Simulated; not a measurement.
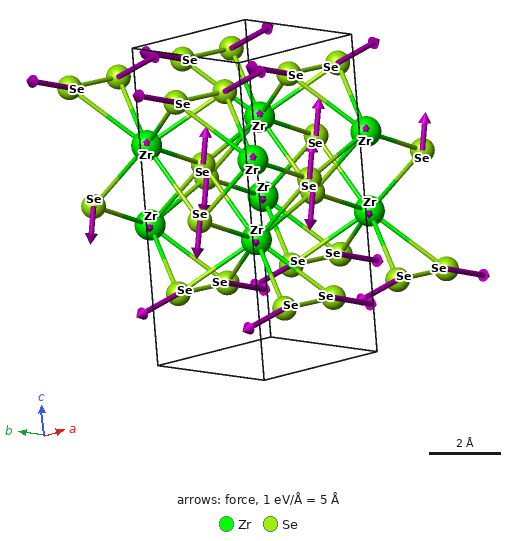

Starting geometry of crystalline ZrSe$_{3}$ (set up in P2_1/m) with the computed forces as purple arrows. The picture is a ball-and-stick view of the cell of the calculation, repeated 2 × 2 × 1 with one cell outlined, seen from a free direction.

These are results of DFT PBE+D3(BJ), scalar-relativistic, plane waves, PAW, not measurements. (plane-wave cutoff 420 eV; k-point mesh 6 × 8 × 4; occupations gaussian; smearing width 0.02 eV; no spin polarisation; cell and atoms relaxed; force threshold 0.02 eV/Å; at most 70 steps)

Is this structure relaxed? If not, where do the atoms go?

Answer. It isn't relaxed: the largest force vector, on Se atoms, is 0.43 eV/Å. The final displacements follow the starting forces only in part (cosine between the two patterns 0.66). Over 4 accepted moves (6 points after the start) the energy falls by 36.2 meV per cell of the calculation. Largest force component: 0.41 eV/Å at the start, 0.018 eV/Å at the end. Pressure: 0.24 GPa at the start and 0.03 GPa at the end. The line search rejected the trial step at point 1 of the run, counted from 0. The SCF was repeated once at an unchanged geometry on a basis and grid sized afresh for the cell, which shifted the energy by 0.5 meV per cell of the calculation at most. The largest moves relative to the cell, 0.075 Å, are those of Se atoms. Largest moves by element: Se 0.075 Å, Zr 0.038 Å. The drawn cell changes as follows: a 5.411 → 5.360 Å (−0.9 %), b 3.749 → 3.726 Å (−0.6 %), c 9.444 → 9.335 Å (−1.2 %); the volume changes by −2.7 %. Among the contacts that change: Se–Se 2.344 → 2.387 Å, Se–Zr 2.868 → 2.842 Å, Se–Zr 2.717 → 2.736 Å, Se–Zr 2.733 → 2.726 Å. The space group stays P2_1/m (No. 11). The run took 3.6 min on 2 threads of Arm Neoverse V1 (shared host), peak memory 0.95 GiB.
